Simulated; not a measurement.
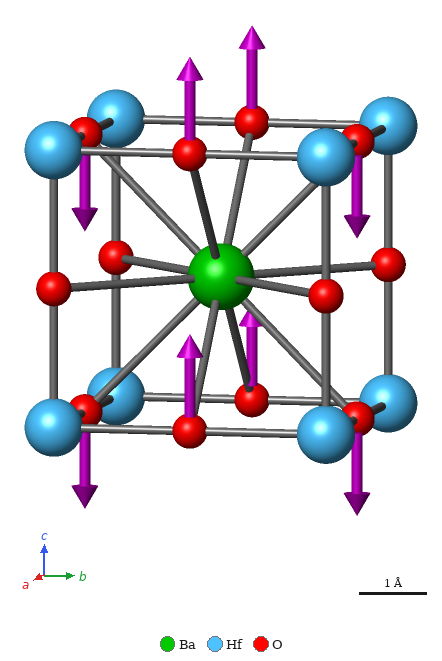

One vibrational mode of a crystal of BaHfO$_{3}$ at the zone centre. The purple arrows give the relative displacements of the atoms. Style: ball-and-stick. Shown: the cell of the calculation, slightly off an axis.

These are results of DFT PBE, scalar-relativistic, plane waves, PAW, not measurements.

Input file:
```yaml
crystal:
  lattice:
    - [4.2061183603, 0.0, 0.0]
    - [0.0, 4.2061183603, 0.0]
    - [0.0, 0.0, 4.2061183603]
  atoms:
    - { symbol: Ba, position: [0.5, 0.5, 0.5] }
    - { symbol: Hf, position: [0.0, 0.0, 0.0] }
    - { symbol: O, position: [0.0, 0.5, 0.0] }
    - { symbol: O, position: [0.5, 0.0, 0.0] }
    - { symbol: O, position: [0.0, 0.0, 0.5] }
basis:
  ecutwfc: 420
kpoints:
  mp_grid: { grid: [6, 6, 6] }
hamiltonian:
  xc: pbe
scf:
  occupations: { method: fixed }
output:
  eigenvalues: true
phonons:
  method: dfpt
  dielectric: true
  rigid_motions: translations
  eigenvectors: true
  qmesh: [2, 2, 2]
  temperatures: { t_max: 1000, t_step: 100 }
  qpath:
    path:
      - [[0.0, 0.0, 0.0], [0.0, 0.5, 0.0], [0.5, 0.5, 0.0], [0.0, 0.0, 0.0], [0.5, 0.5, 0.5], [0.0, 0.5, 0.0]]
      - [[0.5, 0.5, 0.5], [0.5, 0.5, 0.0]]
    npoints: 8
```

Run as
```bash
dft run input.yaml --threads 1 --pin off --max-ram 2560MiB --backend cpu --events-out ev --progress --plain --runs-dir out
```

Frequencies are those without the non-analytic (LO–TO) term.

What mode is this, and where does it lie in the spectrum?

This is the T₂u mode (triply degenerate; one member of the set is drawn) at 202 cm⁻¹, optical level 3 of 4, counted from below, silent by symmetry (neither infrared- nor Raman-active). The Ba and Hf atoms stay at rest; all motion is along c; atoms of one kind move against one another, with no net shift of their sublattice.

Cost: the PBE phonon run behind this needed 9.4 min of wall time on one thread of Arm Neoverse V1, with a peak memory of 1.2 GiB. The host was shared with other jobs. The program was a development build.
